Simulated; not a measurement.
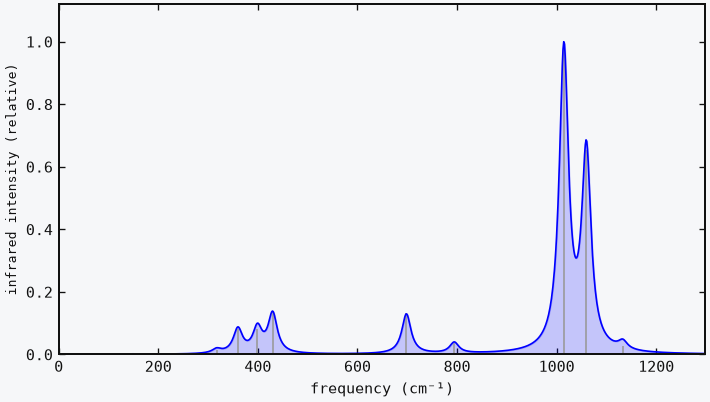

Plotted: infrared spectrum of the zone-centre phonons for SiO₂, space group R32 (No. 155). Lines are broadened by Lorentzians of 22 cm⁻¹ full width; the spectrum is scaled to its strongest line. These are zero-field (TO) frequencies; inactive modes don't show.

Structure:
```
Si O
1.0
     3.99784    2.30816    2.62074
    -3.99784    2.30816    2.62074
     0.00000   -4.61631    2.62074
Si O
3 6
Direct
  0.71481 0.28519 0.50000
  0.50000 0.71481 0.28519
  0.28519 0.50000 0.71481
  0.30901 0.69099 0.50000
  0.50000 0.30901 0.69099
  0.69099 0.50000 0.30901
  0.00000 0.33365 0.66635
  0.66635 0.00000 0.33365
  0.33365 0.66635 0.00000
```

Method: perturbation theory at the zone centre of a relaxed insulator, optical modes (intensities summed over a level), dielectric tensors and Born charges, a negative frequency is imaginary, spin-unpolarised plane waves. Level: PBEsol.

- periodic directions: 3
- potentials: PAW
- wave cutoff: 420 eV
- k mesh: 4×4×4

Which are the strongest infrared lines?

Answer. The strongest infrared line is at 1014.6 cm⁻¹, followed by 1059.7 (66 % of it), 698.3 (13 % of it) and 429.7 (13 % of it).

The computed values:

```tsv
frequency (cm⁻¹)	degeneracy	infrared ((debye/Å)²/amu)
45.3	1	0.012
147.3	2	0.098
282.4	2	0.001
317.3	1	1.04
338.9	1	0
359.9	2	6.04
399.1	2	6.1
429.7	1	9.81
560.9	1	0
698.3	2	9.86
794.4	2	2.69
813.5	1	0
999.6	1	0.392
1014.6	2	74.5
1059.7	1	48.8
1132.9	2	2.05
```

The PBEsol phonon run behind this needed 43 s of wall time on 4 threads of Intel Xeon 6975P-C (Granite Rapids), with a peak memory of 1.1 GiB. Launch command: `dft run input.yaml --threads 4 --pin off --max-ram 6451MiB --backend cpu --events-out ev --progress --plain --runs-dir out`. The host was shared, and the program was a development build.
